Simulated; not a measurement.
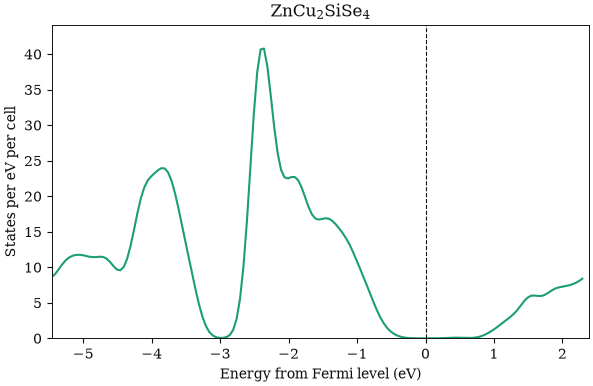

Density of states of ZnCu$_{2}$SiSe$_{4}$, space group Pmn2_1 (No. 31), 16 atoms in the cell. Level of theory: DFT, r2SCAN, plane waves, PAW, no spin polarisation, 4×4×4 k mesh, 500 eV cutoff. Energies are counted from the Fermi level, put mid-gap where there is a gap. The curve is built from the levels of the k mesh with Gaussians 0.3 eV wide, which also blur the band edges.

There is a gap; over the k points computed it is 0.92 eV (direct among those points). Within the window shown, the tallest peak of the filled states lies 1.9 eV under the valence-band top, at about 41 states per eV and cell.

Time and hardware: the r2SCAN single point behind this (16 atoms in its input) needed 25 s (wall time) on one NVIDIA H100 GPU, with 2 threads of AMD EPYC 7R13 (Zen 3). The host was shared, and the program was a development build.
